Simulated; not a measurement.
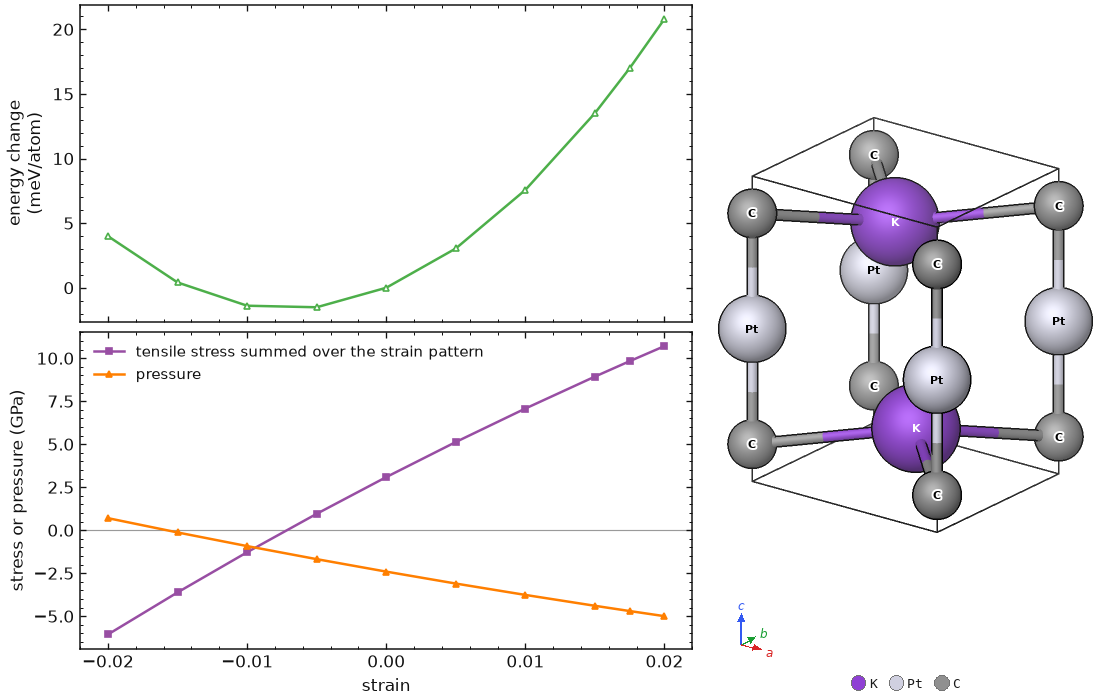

Energy change, tensile stress summed over the strain pattern and pressure against strain for K₂PtC₂, space group P-3m1 (No. 164). The cell is drawn beside the plot.

The energy falls towards negative values, so the start isn't a stationary minimum along this path. The energy change is 3.99 meV/atom at strain −0.0200 and 20.80 meV/atom at 0.0200; the lowest computed point is at strain −0.0050 (−1.51 meV/atom), and no other minimum shows. The tensile stress summed over the strain pattern rises from −6.1 GPa at strain −0.0200 to 10.7 GPa at 0.0200, and changes sign near −0.0071. The pressure falls from 0.700 GPa at strain −0.0200 to −4.998 GPa at 0.0200, and changes sign near −0.0158. The slope of stress against strain at the start, which at zero pressure is the clamped-ion constant C33, is 417 GPa.

How it was computed, with an electronic-structure code: homogeneous strain of a crystal along one Voigt pattern with engineering shear, fractional coordinates fixed, by plane-wave density functional theory with PAW datasets, free energies less that of the undisturbed cell, pressure positive in compression; scalar-relativistic. Level: LDA, no spin polarisation.

```json
{"setting": "wave cutoff", "value": "420 eV"}
{"setting": "k mesh", "value": "6×6×6"}
{"setting": "occupations", "value": "Gaussian"}
{"setting": "smearing width", "value": "0.05 eV"}
{"setting": "k shift", "value": "(0, 0, 0) (mesh steps)"}
{"setting": "start", "value": "as given"}
{"setting": "strain pattern", "value": "(0, 0, 1, 0, 0, 0) (xx yy zz yz xz xy with engineering shear)"}
```

The given structure:
```yaml
crystal:
  lattice:
    - [5.13834, 0.00000, 0.00000]
    - [-2.56917, 4.44993, 0.00000]
    - [0.00000, 0.00000, 5.19454]
  atoms:
    - { symbol: K, position: [0.33333, 0.66667, 0.77824] }
    - { symbol: K, position: [0.66667, 0.33333, 0.22176] }
    - { symbol: Pt, position: [0.00000, 0.00000, 0.50000] }
    - { symbol: C, position: [0.00000, 0.00000, 0.87789] }
    - { symbol: C, position: [0.00000, 0.00000, 0.12211] }
```

Keep in mind: reference crystal is not relaxed.

Run times: 10 of the runs behind this (LDA single point; inputs of 5 atoms) took 4.7 to 5.3 s of wall time each (median 4.8 s), on one thread (processor not recorded). The program was a development build.
